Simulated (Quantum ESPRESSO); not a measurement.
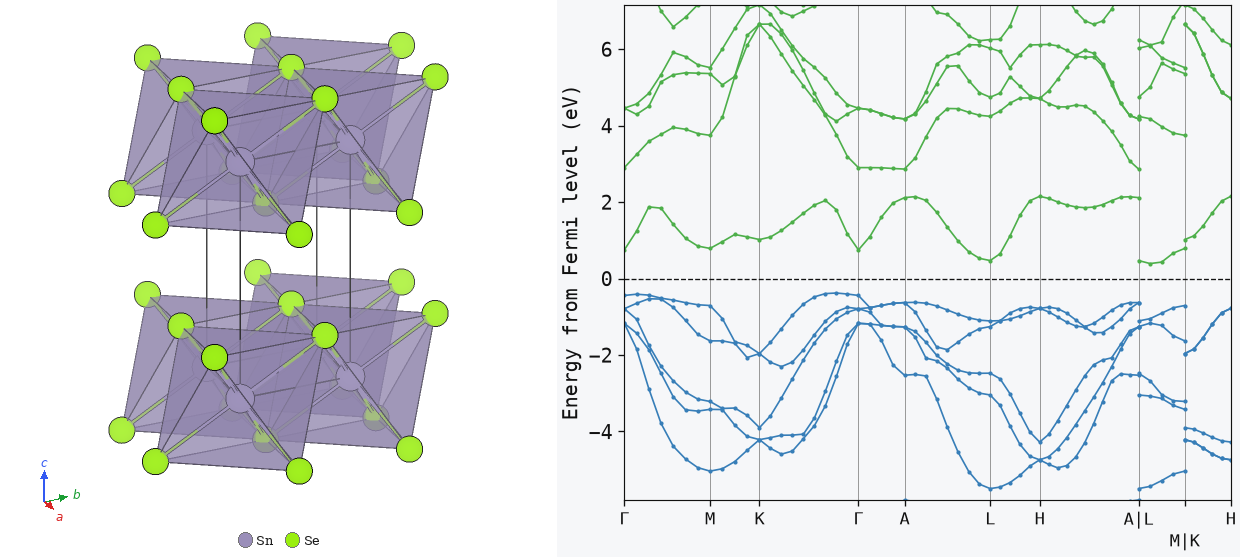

Band structure, beside the structure. Energies are counted from the Fermi level.

System: CdI2-type SnSe$_{2}$, space group P-3m1 (No. 164), 3 atoms in the cell.

```
Sn Se
1.0
     3.81100    0.00000    0.00000
    -1.90550    3.30042    0.00000
     0.00000    0.00000    6.13600
Sn Se
1 2
Cartesian
  0.0000 0.0000 0.0000
  1.9055 1.1001 4.6081
  0.0000 2.2003 1.5279
```

Quantum ESPRESSO; r2SCAN, SG15 PBE 1.2, no spin polarisation, no spin-orbit coupling, 6×6×4 k mesh, 952 eV cutoff.

What does the band structure say about the gap?

The material is gapped. The gap along this path is 0.77 eV and indirect, from the valence-band top between K and Γ to the conduction-band bottom between L and M; the smallest direct gap is 1.19 eV, at Γ. At L the lowest conduction band lies only 0.08 eV higher. At Γ the top valence band lies only 0.06 eV lower.

How much do the top valence band and the lowest conduction band disperse along the path?

The top valence band spans 1.6 eV and the lowest conduction band 1.8 eV.

What are the direct gaps at Γ, K and M?

The direct gaps are 1.19 eV at Γ, 2.98 eV at K and 1.49 eV at M.

The potentials were made for another functional. Spin-orbit coupling is left out, which matters for Sn and Se. LDA, GGA and most meta-GGA functionals understate gaps. The cell is at 4 GPa in this functional.

Run time: a run of the r2SCAN band structure behind this (3 atoms in its input) took 4.3 min on 4 MPI ranks of Intel Xeon Platinum 8259CL (Skylake/Cascade Lake). The host was shared with other jobs, which can slow a run. The version of Quantum ESPRESSO was 7.5.
